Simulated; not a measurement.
**Single-point calculation, with input and output: SnO$_{2}$ (part 1 of 2)**

System: SnO$_{2}$ (slab, 24 atoms in the cell).
Method: DFT PBEsol, scalar-relativistic, plane waves, PAW, no spin polarisation.

The structure derives from an entry of the Crystallography Open Database. It belongs to a series of runs on one base structure; here: (1 1 0) slab cut from the bulk.

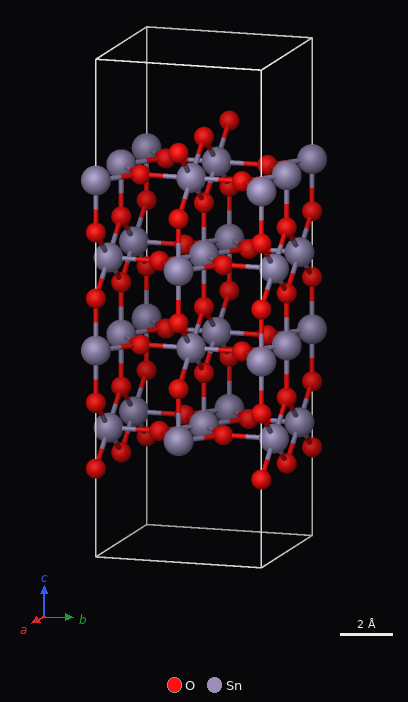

Figure 1. The structure (ball-and-stick view of the 2 × 1 repeat of the cell, with the vacuum cut short, seen slightly off an axis). An atom can appear more than once, as a periodic image.

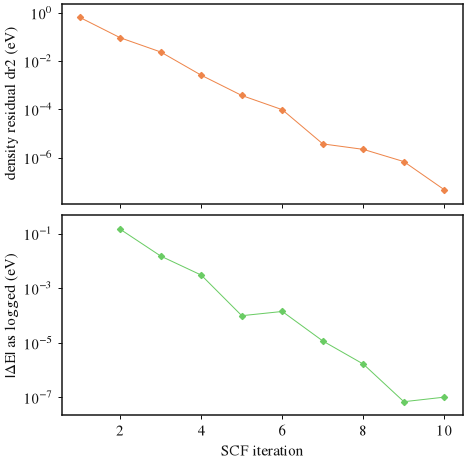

Figure 2. Convergence of the self-consistent field: density residual dr2 and size of the energy change against the SCF iteration. The residual falls at every step.

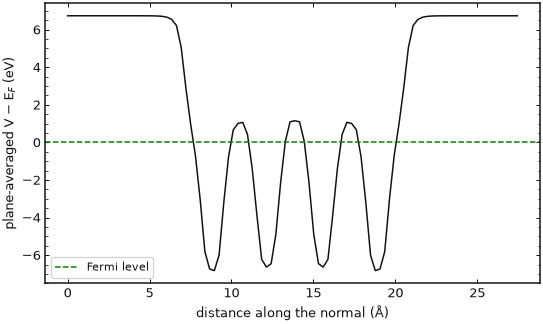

Figure 3. Plane average of the electrostatic potential energy of an electron across the cell, from the Fermi level. The vacuum level lies 6.73 eV above the Fermi level.

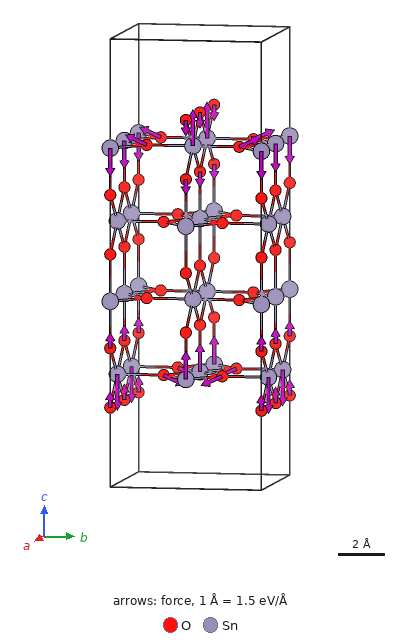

Figure 4. Forces on the atoms as pink arrows (ball-and-stick view of the 2 × 1 repeat of the cell, with the vacuum cut short, seen slightly off an axis); the smallest are left out. The largest act on Sn3, Sn21 (2.44 eV/Å); Sn2, Sn20 (1.92 eV/Å); O4, O5, O22, O23 (1.60 eV/Å); O1, O24 (1.10 eV/Å), among others. Atoms are counted from 1 in the order of the input and aren't labelled in the picture. The geometry is not a stationary point of this energy.

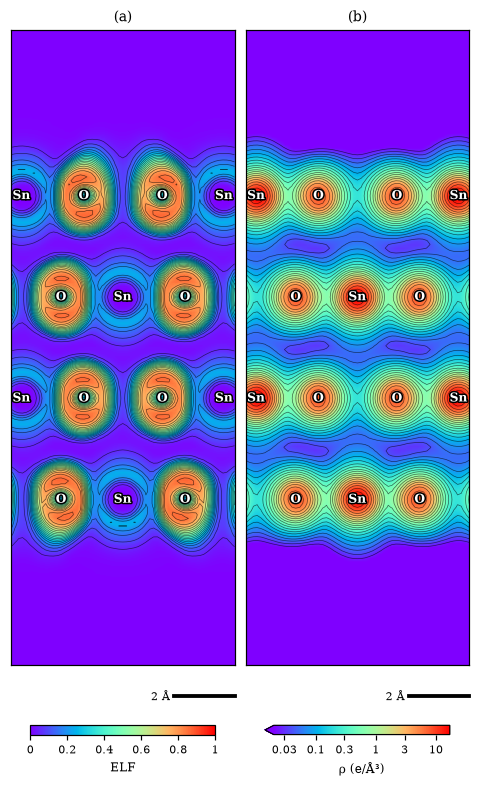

Figure 5. (a) electron localisation function; (b) valence pseudo-density on the (100) plane of the calculation cell, a cut from vacuum to vacuum. Sn–O (2.07 Å): ρ at the midpoint is about 0.63 e/Å³; the ELF is about 0.20 at the midpoint. The density dies away to nearly zero in the vacuum. The plotted fields are those of the smooth pseudo-waves, so they aren't physical inside the PAW spheres.

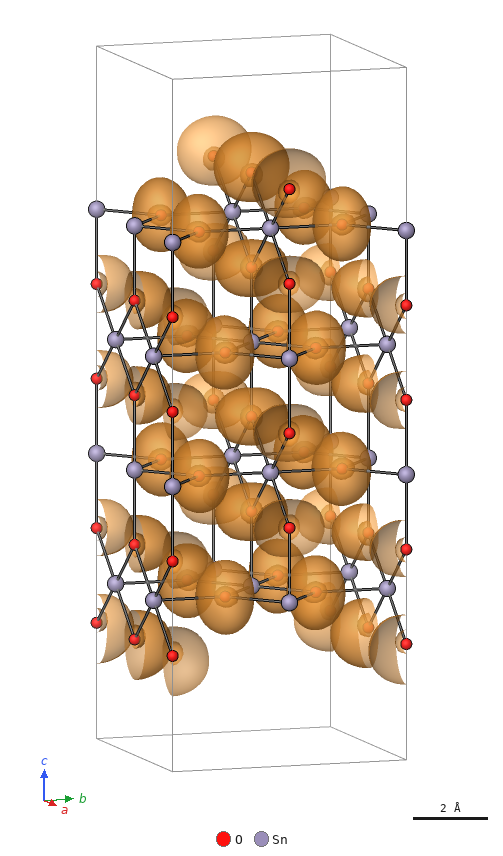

Figure 6. Isosurface of the electron localisation function at 0.65 (orange), seen slightly off an axis. Core shells and regions of very low density are left out. Sticks mark near contacts. Profiles from the grid: Sn–O (2.07 Å): the ELF is about 0.25 at the midpoint.

The input and output of the run follow.

## Input file
```yaml
crystal:
  lattice:
    - [3.2120684193, 0.0, 0.0]
    - [0.0, 6.7443405708, 0.0]
    - [0.0, 0.0, 27.7295853126]
  atoms:
    - { symbol: O, position: [0.0, 0.0, 0.2704692449] }
    - { symbol: Sn, position: [0.0, 0.5, 0.3175863299] }
    - { symbol: Sn, position: [0.5, 0.0, 0.3175863299] }
    - { symbol: O, position: [0.5, 0.3062765048, 0.3175863299] }
    - { symbol: O, position: [0.5, 0.6937234952, 0.3175863299] }
    - { symbol: O, position: [0.0, 0.0, 0.3647034149] }
    - { symbol: O, position: [0.0, 0.5, 0.3920783583] }
    - { symbol: Sn, position: [0.0, 0.0, 0.4391954433] }
    - { symbol: Sn, position: [0.5, 0.5, 0.4391954433] }
    - { symbol: O, position: [0.5, 0.8062765048, 0.4391954433] }
    - { symbol: O, position: [0.5, 0.1937234952, 0.4391954433] }
    - { symbol: O, position: [0.0, 0.5, 0.4863125283] }
    - { symbol: O, position: [0.0, 0.0, 0.5136874717] }
    - { symbol: Sn, position: [0.0, 0.5, 0.5608045567] }
    - { symbol: Sn, position: [0.5, 0.0, 0.5608045567] }
    - { symbol: O, position: [0.5, 0.3062765048, 0.5608045567] }
    - { symbol: O, position: [0.5, 0.6937234952, 0.5608045567] }
    - { symbol: O, position: [0.0, 0.0, 0.6079216417] }
    - { symbol: O, position: [0.0, 0.5, 0.6352965851] }
    - { symbol: Sn, position: [0.0, 0.0, 0.6824136701] }
    - { symbol: Sn, position: [0.5, 0.5, 0.6824136701] }
    - { symbol: O, position: [0.5, 0.8062765048, 0.6824136701] }
    - { symbol: O, position: [0.5, 0.1937234952, 0.6824136701] }
    - { symbol: O, position: [0.0, 0.5, 0.7295307551] }
basis:
  ecutwfc: 420
kpoints:
  mp_grid: { grid: [8, 4, 1] }
hamiltonian:
  xc: pbesol
scf:
  occupations: { method: gaussian, width: 0.05 }
output:
  forces: true
  stress: true
  eigenvalues: true
  write_density: true
  write_potential: true
  elf: true
  volumetric_format: npy
efield:
  axis: 3
  dipole_correction: true
  ramp_width: 0.04
```

Launched with:
```bash
dft run input.yaml --threads 2 --pin off --max-ram 5120MiB --backend cpu --events-out ev --progress --plain --runs-dir out
```

## Output
```
Engine: dft, x86_64-unknown-linux-gnu
Pseudopotentials: kind: paw
Pseudopotential: O, paw, valence charge 6, recommended cutoff 420 eV (normal), O.paw
Pseudopotential: Sn, paw, valence charge 14, recommended cutoff 420 eV (normal), Sn.paw
Functional definition: PBEsol
  exchange = pbesol_x
  correlation = pbesol_c
Crystal: 24 atoms, lattice volume = 600.714 Å³
Basis set: ecut = 420 eV, 11821 PW (Γ), exchange–correlation on 48×96×384 points (8 copies of the dense FFT grid, shifted against one another)
Bands: 128, of which v1, the nominal top of the filled ones, is band 104 counted from 1 (103 counted from 0)
Symmetry: 4 space group operations
k-points: 15 of 32
Non-local potential: O, projectors of the file, l = 0: 2, l = 1: 2, l = 2: 1
Non-local potential: Sn, projectors of the file, l = 0: 2, l = 1: 2, l = 2: 2, l = 3: 2
PAW form: soft (Blöchl's): semilocal exchange-correlation on the pseudo side does not see the compensation charge
PAW frozen core: O, regenerated for the run's functional, and the local potential with it (the file was generated under x = pbe(κ = 0.804, μ = 0.2195149727645171), c = pbe(β = 0.06672455060314922))
PAW frozen core: Sn, regenerated for the run's functional, and the local potential with it (the file was generated under x = pbe(κ = 0.804, μ = 0.2195149727645171), c = pbe(β = 0.06672455060314922))
PAW one-centre angular grid: O, 110 points (default); XC on 64 Gauss nodes
PAW one-centre angular grid: Sn, 590 points (default); XC on 64 Gauss nodes
Initial density: superposition of atomic densities (neutral atoms: chi_scale 0, normalization atom), corrected by the library's trained network
Initial wavefunctions: pseudopotential atomic-orbital guess
Functional: x = pbesol(κ = 0.804, μ = 0.12345679012345678), c = pbesol(β = 0.046)
```

The PBEsol single point behind this (24 atoms in its input) needed 47 s of wall time on 2 threads of Intel Xeon 6975P-C (Granite Rapids), with a peak memory of 1.6 GiB. The host was shared, so the time is rough. The program was a development build.
